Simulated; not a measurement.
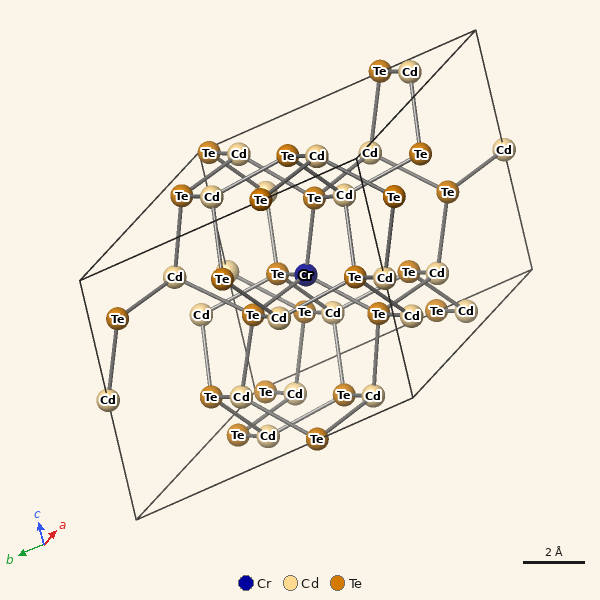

Crystal structure, ball-and-stick style, seen from a general direction. Lines trace the edges of the supercell. The host is CdTe, in a cell of 32 sites, and the cell is neutral.

**Where does the cell differ from the host, and how?**

Chromium on a cadmium site (a substitutional impurity). It is bonded to four Te in a tetrahedral arrangement at about 2.7 Å.

Results below were computed with DFT PBE, scalar-relativistic, plane waves, PAW; the settings were 420 eV cutoff, a 2×2×2 k-point grid, Gaussian smearing of 0.01 eV, collinear spins.

**Does a spin moment come with the defect?**

Yes, 4.0 μB in the cell.

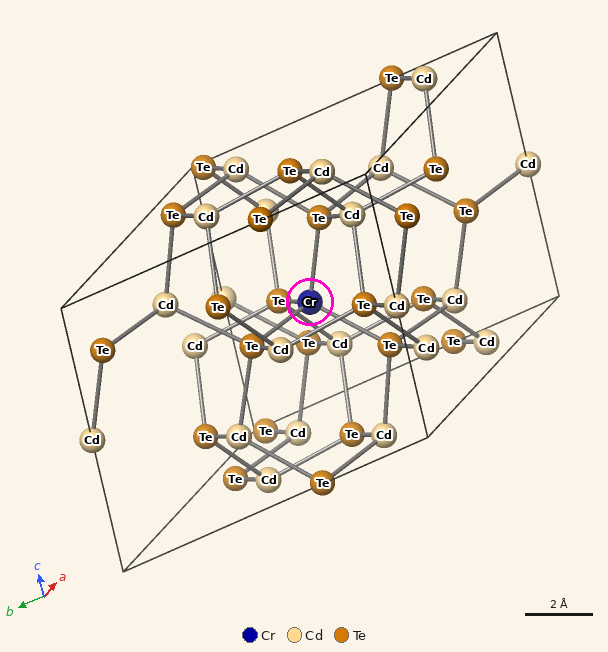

The same cell with a ring at the defect's site.

The atoms were relaxed in the host's cell with the program, DFT PBE, scalar-relativistic, plane waves, PAW.

Time and hardware: the PBE relaxation behind this (32 atoms in its input) needed 1.9 min (wall time) on 4 threads of AMD EPYC 9R45 (Zen 5), with a peak memory of 7.3 GiB. The machine was shared with other jobs. The program was a development build.
